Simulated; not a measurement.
# Single-point calculation of TaSi$_{2}$

TaSi$_{2}$ (slab, 15 atoms in the cell), computed with DFT PBE, scalar-relativistic, plane waves, PAW, no spin polarisation.

The structure derives from an entry of the Crystallography Open Database. It belongs to a series of runs on one base structure; here: (0 0 1) slab cut from the bulk. Figures and captions count atoms from 1; the log counts them from 0 in places.

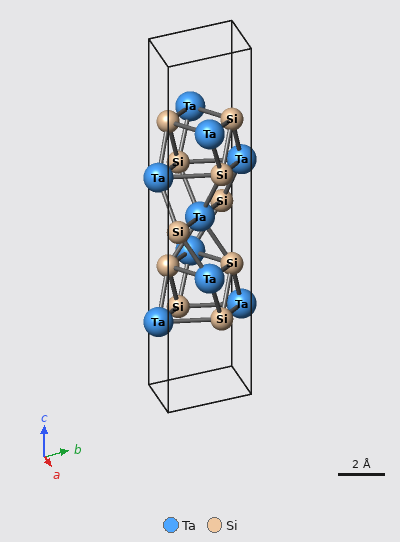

The structure (ball-and-stick view of the cell of the calculation, with the vacuum cut short, seen slightly off an axis).

Key numbers

```tsv
quantity	value
outcome	converged
electrons treated	105
free energy	−56020.3878 eV
work function, top face	4.07 eV
work function, bottom face	4.07 eV
Fermi energy	4.755 eV
gap on the k-point mesh	none (metallic)
work function (upper face)	4.07 eV
largest force (length of the vector)	1.222 eV/Å
hardware	2 threads of AMD EPYC (Zen 3), 32 GiB of memory available, shared host
wall time	87 s (CPU time 2.9 min)
peak memory	1.4 GiB
```

Warnings of the run: the exchange-correlation potential is rough where the density is thin. Spin–orbit coupling is left out, which matters for Ta.

The input
```yaml
crystal:
  lattice:
    - [4.8056401717, 0.0, 0.0]
    - [-2.4028200859, 4.1618064701, 0.0]
    - [0.0, 0.0, 23.7962253692]
  atoms:
    - { symbol: Ta, position: [0.5, 0.0, 0.3151760367] }
    - { symbol: Si, position: [0.8410854454, 0.6821708908, 0.3151760367] }
    - { symbol: Si, position: [0.1589145546, 0.3178291092, 0.3151760367] }
    - { symbol: Ta, position: [0.0, 0.5, 0.4075880183] }
    - { symbol: Si, position: [0.6821708908, 0.8410854454, 0.4075880183] }
    - { symbol: Si, position: [0.3178291092, 0.1589145546, 0.4075880183] }
    - { symbol: Ta, position: [0.5, 0.5, 0.5] }
    - { symbol: Si, position: [0.1589145546, 0.8410854454, 0.5] }
    - { symbol: Si, position: [0.8410854454, 0.1589145546, 0.5] }
    - { symbol: Ta, position: [0.5, 0.0, 0.5924119817] }
    - { symbol: Si, position: [0.8410854454, 0.6821708908, 0.5924119817] }
    - { symbol: Si, position: [0.1589145546, 0.3178291092, 0.5924119817] }
    - { symbol: Ta, position: [0.0, 0.5, 0.6848239633] }
    - { symbol: Si, position: [0.6821708908, 0.8410854454, 0.6848239633] }
    - { symbol: Si, position: [0.3178291092, 0.1589145546, 0.6848239633] }
basis:
  ecutwfc: 420
kpoints:
  mp_grid: { grid: [9, 9, 1] }
hamiltonian:
  xc: pbe
scf:
  occupations: { method: gaussian, width: 0.1 }
output:
  forces: true
  stress: true
  eigenvalues: true
  write_density: true
  write_potential: true
  elf: true
  volumetric_format: npy
efield:
  axis: 3
  dipole_correction: true
  ramp_width: 0.04
```

Launch command:
```bash
dft run input.yaml --threads 2 --pin off --max-ram 5120MiB --backend cpu --events-out ev --progress --plain --runs-dir out
```

Log
```
Engine: dft, x86_64-unknown-linux-gnu
Pseudopotentials: kind: paw
Pseudopotential: Ta, paw, valence charge 13, recommended cutoff 420 eV (normal), Ta.paw
Pseudopotential: Si, paw, valence charge 4, recommended cutoff 420 eV (normal), Si.paw
Functional definition: PBE
  parameter kappa = 0.804
  parameter beta = 0.06672455060314922
  exchange = pbe_x(kappa = kappa, mu = beta*pi^2/3)
  correlation = pbe_c(beta = beta)
Crystal: 15 atoms, lattice volume = 475.928 Å³
Basis set: ecut = 420 eV, 9175 PW (Γ), exchange–correlation on 72×72×320 points (8 copies of the dense FFT grid, shifted against one another)
Bands: 68, of which v1, the nominal top of the filled ones, is band 53 counted from 1 (52 counted from 0)
Symmetry: 2 space group operations
k-points: 41 of 81
Non-local potential: Ta, projectors of the file, l = 0: 3, l = 1: 2, l = 2: 2, l = 3: 1
Non-local potential: Si, projectors of the file, l = 0: 2, l = 1: 2, l = 2: 2
PAW form: soft (Blöchl's): semilocal exchange-correlation on the pseudo side does not see the compensation charge
PAW one-centre angular grid: Ta, 590 points (default); XC on 64 Gauss nodes
PAW one-centre angular grid: Si, 110 points (default); XC on 64 Gauss nodes
Initial density: superposition of atomic densities (neutral atoms: chi_scale 0, normalization atom), corrected by the library's trained network
Initial wavefunctions: pseudopotential atomic-orbital guess
Functional: x = pbe(κ = 0.804, μ = 0.2195149727645171), c = pbe(β = 0.06672455060314922)
SCF iter   1: F=—  HF=-56020.419603 eV  |F-HF|=—  |Δ(HF+E_count)|=         —  Δρ=4.40e-3  dr2=7.23e-1  ethr=1.77e-3  p=0.000 e·Å  D=2.78e-14 V/Å  ΔV_dip=-0.00 eV  dr2_dipole=4.53e-6  V_vac-E_F(+/−)=4.17/4.17 eV  ⟨swp⟩=10.2  Hψ=16123  notcnv=0  defer=2
efield: sawtooth ramp at fractional position 0.9800 (placed from the atoms, in the widest stretch of the axis that holds none; the zero of the levels goes with the place), width 0.0400; the density the first Hamiltonian is built on has a dipole p = 0.000 e·Å; the dipole correction subtracts the counter field D = 2.78e-14 V/Å, which shifts the + side's vacuum level by -0.00 eV against the − side's; the planar-averaged density in the ramp window peaks in size at 4.6e-5 e/Å³
preconditioner: auto → LDOS  [metal: Δε(μ)=0.038 eV  Ē_g=6.533 eV  σ=0.100 eV  W_gap=0.20  n_scr=82 (ndim 8)  ℏωp=13.7 eV  f_vac=0.455  D(μ)=12.66/eV (n_scr^D=94)  β→1.0]
SCF iter   2: F=—  HF=-56020.389597 eV  |F-HF|=—  |Δ(HF+E_count)|=   3.00e-2  Δρ=1.69e-3  dr2=4.24e-2  ethr=6.89e-4  p=-0.000 e·Å  D=-4.50e-5 V/Å  ΔV_dip=0.00 eV  dr2_dipole=1.36e-5  V_vac-E_F(+/−)=4.10/4.10 eV  ⟨swp⟩=2.0  Hψ=3421  notcnv=0  defer=126
SCF iter   3: F=—  HF=-56020.389963 eV  |F-HF|=—  |Δ(HF+E_count)|=   3.66e-4  Δρ=9.16e-4  dr2=9.59e-3  ethr=4.04e-5  p=-0.000 e·Å  D=-1.03e-5 V/Å  ΔV_dip=0.00 eV  dr2_dipole=3.15e-7  V_vac-E_F(+/−)=4.08/4.08 eV  ⟨swp⟩=2.5  Hψ=4300  notcnv=0  defer=126
SCF iter   4: F=—  HF=-56020.387903 eV  |F-HF|=—  |Δ(HF+E_count)|=   2.06e-3  Δρ=2.10e-4  dr2=3.27e-4  ethr=9.14e-6  p=-0.000 e·Å  D=-1.03e-5 V/Å  ΔV_dip=0.00 eV  dr2_dipole=6.40e-8  V_vac-E_F(+/−)=4.07/4.07 eV  ⟨swp⟩=2.6  Hψ=4379  notcnv=0  defer=126
SCF iter   5: F=—  HF=-56020.387916 eV  |F-HF|=—  |Δ(HF+E_count)|=   1.32e-5  Δρ=5.91e-5  dr2=3.58e-5  ethr=3.12e-7  p=-0.000 e·Å  D=-4.21e-6 V/Å  ΔV_dip=0.00 eV  dr2_dipole=1.49e-9  V_vac-E_F(+/−)=4.07/4.07 eV  ⟨swp⟩=2.2  Hψ=3944  notcnv=0  defer=126
SCF iter   6: F=—  HF=-56020.387765 eV  |F-HF|=—  |Δ(HF+E_count)|=   1.52e-4  Δρ=2.08e-5  dr2=4.19e-6  ethr=3.41e-8  p=-0.000 e·Å  D=-1.85e-6 V/Å  ΔV_dip=0.00 eV  dr2_dipole=7.17e-10  V_vac-E_F(+/−)=4.07/4.07 eV  ⟨swp⟩=2.1  Hψ=4104  notcnv=0  defer=109
SCF iter   7: F=—  HF=-56020.387765 eV  |F-HF|=—  |Δ(HF+E_count)|=   3.39e-7  Δρ=6.13e-6  dr2=4.74e-7  ethr=3.99e-9  p=-0.000 e·Å  D=-1.19e-7 V/Å  ΔV_dip=0.00 eV  dr2_dipole=4.53e-13  V_vac-E_F(+/−)=4.07/4.07 eV  ⟨swp⟩=2.1  Hψ=3929  notcnv=0  defer=109
SCF iter   8: F=-56020.387765 eV  HF=-56020.387765 eV  |F-HF|=8.41e-9  |Δ(HF+E_count)|=   1.14e-7  Δρ=2.11e-6  dr2=4.52e-8  ethr=9.52e-11  p=-0.000 e·Å  D=-3.60e-7 V/Å  ΔV_dip=0.00 eV  dr2_dipole=5.24e-11  V_vac-E_F(+/−)=4.07/4.07 eV  ⟨swp⟩=27.2  Hψ=29342  notcnv=0
SCF 1 converged in 8 iterations: F = -56020.387765 eV  dr2 = 4.52e-8
  greatest PAW one-centre occupation: 1.000 electrons in one spin orbital (limit 2), on the Ta atom at site 6 (counted from 0), in its partial waves of l = 0
```

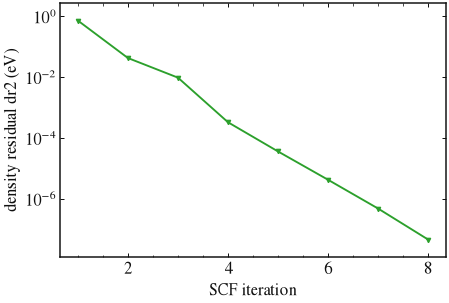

Convergence of the self-consistent field: density residual dr2 against the SCF iteration. The residual falls at every step.

```
WARN: The output density's exchange-correlation potential varies sharply where the density is thin. Do not read a vacuum level from v_tot or v_xc, or from such a field of the output density. On a cell that repeats whose density bears no net charge and no dipole along the vacuum's axis use v_es (v_loc + v_h of the components); under efield.dipole_correction with no amplitude use v_es + v_field, which holds any external_charges[].barrier, or the levels of the report's work_function block, which leave it out; under a non-zero efield.amplitude the vacuum is tilted and has no level; on a cell that repeats and bears such a dipole with no correction it is tilted too, and efield.dipole_correction with no amplitude gives each side of its ramp a level where efield: is served; in a cell that repeats whose density bears a net charge (total_charge, or a fill off its count) it is curved and has none; of a slab under crystal.periodic whose density bears no net charge use v_es, which has a level on each side, short of where the two are joined; of another it falls or rises all the way out and has none; of a slab beside external_charges read slab_vacuum_level instead, which it has where they leave it neutral. The grid or the basis barely resolves most such structure, and the values can differ between equally converged runs; as a rule a tighter scf.convergence.dr2_threshold does not remove it. Where the density itself ripples (under the LDA too) a higher basis.ecutwfc lessens it. The files hold the spikes' plane waves up to the density's cutoff. Files: v_tot_of_output_density and the like, and their columns of v_z.tsv (output.write_potential); v_xc_of_output_density and the like, and their columns of v_comp_z.tsv (output.write_potential_components). Measured: with its Gaussian average of σ = 0.25 Å subtracted twice, the exchange-correlation potential is over 0.1 eV at 1045 of the grid points where the equally averaged density (valence and model cores) is under 1e-3 e/Å³, and 0.523 eV at the most among them, at an averaged density of 8.2e-8 e/Å³. The input density's (outcome.potential() and, of a run that writes arrays, v_tot and v_xc) is over 0.1 eV, so measured, at 34 points of its own thin density, 0.131 eV at the most. See output.write_potential in the manual, Limitations
SCF converged after 8 iterations
Free energy (F): -56020.387765 eV
Harris-Foulkes:  -56020.387765 eV  (|F-HF|=8.41e-9)
Internal energy: -56020.320070 eV  (E = F + TS)
E sigma→0 (E₀):  -56020.353918 eV
Entropy (-TS):   -0.067695 eV (-4.513 meV/atom)
Fermi energy:    4.755228 eV
Dipole field:    D = -0.000007 V/Å  (p = -0.000018 e·Å, saw-weighted, corrected)
Work function:   Φ+ = 4.0714 eV   Φ− = 4.0712 eV
Levels:          The Fermi level and band energies are counted from a zero that moves with the ramp; work functions are not
--- Per-component energies (eV) ---
  E_band       = -1500.071568
  E_kinetic    = 2247.688265
  E_local      = -62115.866122  (includes V_loc(G=0)·N_el)
  E_nonlocal   = 324.994611
  E_hartree    = 30065.845859
  E_xc         = -1651.832695
  E_vxc        = -1498.197905  (∫ρ·V_xc dr)
  E_paw        = -47109.972981  (= ΣΔE_a)
  E_vpaw       = -590.397097  (= ΣTr[D̂ρ^β])
  E_aug_tail   = 0.000838  (compensation charges beyond the density's cutoff)
  E_efield     = 0.000000  (sawtooth field / dipole correction)
  E_vefield    = 0.000000  (∫n·V_field dr)
  E_ewald      = 22218.822155
  E_smearing   = -0.067695  (= −TS)
  E_closure    = -0.000000  (closes the sum)
  Σ components = -56020.387765   (vs F -56020.387765, Δ=0.00e0)
--- Forces (eV/Å), atoms counted from 1 ---
  atom   1  Ta     0.00000000     0.00000000     1.22227733
  atom   2  Si    -0.01711370    -0.39880264    -0.57734198
  atom   3  Si     0.01711370     0.39880264    -0.57734198
  atom   4  Ta     0.00000000     0.00000000     0.49145219
  atom   5  Si    -0.18644096     0.20941191    -0.34076997
  atom   6  Si     0.18644096    -0.20941191    -0.34076997
  atom   7  Ta     0.00000000     0.00000000    -0.00005824
  atom   8  Si     0.06588883    -0.03804061    -0.00002641
  atom   9  Si    -0.06588883     0.03804061    -0.00002641
  atom  10  Ta     0.00000000     0.00000000    -0.49136599
  atom  11  Si     0.27457828    -0.05675191     0.34081845
  atom  12  Si    -0.27457828     0.05675191     0.34081845
  atom  13  Ta     0.00000000     0.00000000    -1.22231450
  atom  14  Si    -0.33681660    -0.21421822     0.57732012
  atom  15  Si     0.33681660     0.21421822     0.57732012
  max |Σ_I F_I| component: 8.80e-6 eV/Å
--- Stress (GPa, compression-positive) ---
       -2.642229      -0.681463       0.000000
       -0.681463      -3.429140       0.000000
        0.000000       0.000000       0.080855
  P = ⅓ Tr σ = -1.9968 GPa (-19.968 kbar)
--- Band table (eV; the first three rows and the last of 41) ---
  k-point 0: bands = ["-63.1938", "-63.1938", "-62.8702", "-62.8643", "-62.8567", "-29.9071", "-29.9070", "-29.6710", "-29.6703", "-29.6349", "-29.6347", "-29.5633", "-29.5156", "-29.4934", "-29.4704", "-29.4279", "-29.4220", "-29.4157", "-29.3956", "-29.3648", "-8.1273", "-7.2768", "-6.0435", "-4.6278", "-3.4449", "-1.4137", "-1.3724", "-0.8920", "-0.8605", "-0.7439", "-0.6971", "-0.3021", "-0.2871", "0.3167", "0.3452", "0.4707", "0.5806", "0.6501", "1.1558", "1.3213", "1.8148", "2.2959", "2.3106", "2.5874", "2.6942", "2.7421", "2.8018", "2.9786", "3.1842", "3.2418", "4.6078", "4.7729", "4.8537", "5.2302", "5.2480", "5.7046", "5.7118", "5.8420", "6.0468", "7.7592", "7.7862", "7.8456", "8.1389", "8.1980", "8.4407", "8.5066", "8.6822", "8.6949"]
  k-point 1: bands = ["-63.1938", "-63.1938", "-62.8700", "-62.8644", "-62.8569", "-29.9076", "-29.9075", "-29.6722", "-29.6712", "-29.6362", "-29.6354", "-29.5621", "-29.5187", "-29.4956", "-29.4663", "-29.4293", "-29.4233", "-29.4117", "-29.3958", "-29.3648", "-8.0110", "-7.1675", "-5.9403", "-4.5410", "-3.3634", "-2.3187", "-1.9900", "-1.4008", "-1.0377", "-0.7551", "-0.3122", "-0.0508", "0.0131", "0.1378", "0.4834", "0.7020", "0.8426", "1.0442", "1.4301", "1.5245", "1.9754", "2.2471", "2.3627", "2.4406", "2.5693", "2.7456", "2.8018", "2.8820", "3.0695", "3.4892", "4.6464", "4.7500", "4.7870", "4.9350", "5.1250", "5.3330", "5.4844", "5.8347", "6.0124", "7.3042", "7.4686", "7.8509", "8.0495", "8.1416", "8.2499", "8.3598", "8.4185", "8.4867"]
  k-point 2: bands = ["-63.1937", "-63.1937", "-62.8695", "-62.8644", "-62.8574", "-29.9089", "-29.9088", "-29.6754", "-29.6735", "-29.6392", "-29.6369", "-29.5622", "-29.5228", "-29.4977", "-29.4600", "-29.4327", "-29.4254", "-29.4042", "-29.3961", "-29.3644", "-7.6705", "-6.8480", "-5.6410", "-4.3203", "-3.3864", "-3.1040", "-2.9191", "-2.1661", "-1.4005", "-1.1474", "-0.6566", "-0.0632", "0.1626", "0.5766", "0.7069", "1.2072", "1.3281", "1.4923", "1.6650", "1.8425", "2.0238", "2.2686", "2.4103", "2.5456", "2.6156", "2.7692", "2.8643", "2.9789", "3.0962", "3.6072", "4.3099", "4.6576", "4.8237", "4.8536", "4.9187", "5.0205", "5.3234", "5.6938", "5.8653", "6.4778", "7.2167", "7.4300", "7.6656", "7.9925", "8.1007", "8.3580", "8.5397", "8.6633"]
  k-point 40: bands = ["-63.1937", "-63.1937", "-62.8681", "-62.8644", "-62.8588", "-29.9103", "-29.9103", "-29.6794", "-29.6765", "-29.6431", "-29.6391", "-29.5738", "-29.5218", "-29.4973", "-29.4593", "-29.4341", "-29.4274", "-29.3992", "-29.3935", "-29.3607", "-6.7481", "-5.9870", "-4.9930", "-4.7998", "-4.2000", "-3.5325", "-3.3933", "-2.7781", "-2.1450", "-1.8199", "-0.8673", "-0.4194", "-0.0145", "0.4854", "0.7786", "0.9305", "1.1881", "1.5680", "1.6129", "2.1460", "2.3301", "2.5166", "2.6209", "2.6444", "2.7867", "3.0911", "3.2116", "3.3787", "3.6708", "3.9453", "4.4115", "4.4584", "4.6637", "4.7873", "5.3508", "5.6787", "5.8366", "6.2298", "6.4283", "6.6422", "6.8274", "7.2963", "7.5817", "7.6021", "7.8214", "7.8717", "8.2496", "8.4471"]
```

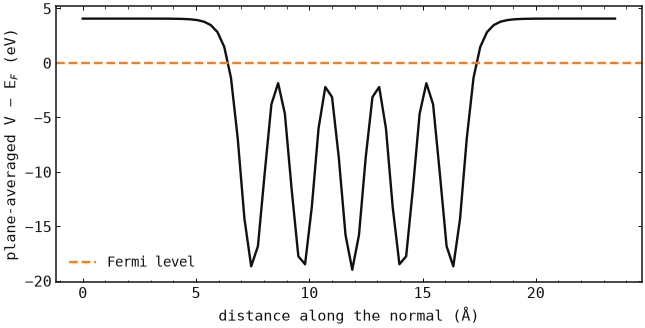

Plane average of the electrostatic potential energy of an electron across the cell, from the Fermi level. The vacuum level lies 4.07 eV above the Fermi level.

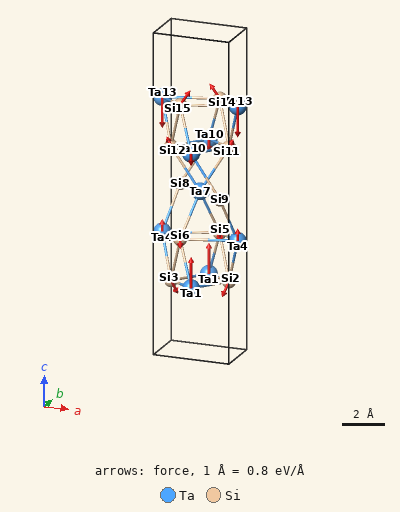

Forces on the atoms as red arrows (ball-and-stick view of the cell of the calculation, with the vacuum cut short, seen slightly off an axis; atoms are numbered from 1 in the order of the input); the smallest are left out. The largest act on Ta1, Ta13 (1.22 eV/Å); Si2, Si3, Si14, Si15 (0.70 eV/Å); Ta4, Ta10 (0.49 eV/Å); Si5, Si6, Si11, Si12 (0.44 eV/Å). The geometry is not a stationary point of this energy.

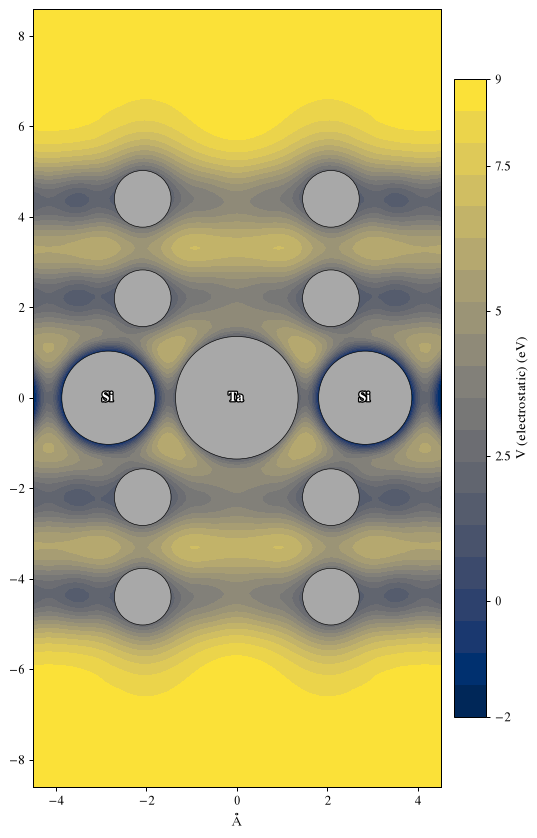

Electrostatic potential energy of an electron on the (110) plane of the calculation cell, a cut from vacuum to vacuum. Grey discs, where drawn, cover atomic cores. The section cuts through Ta and Si sites. The fields are those of the smooth PAW valence density.
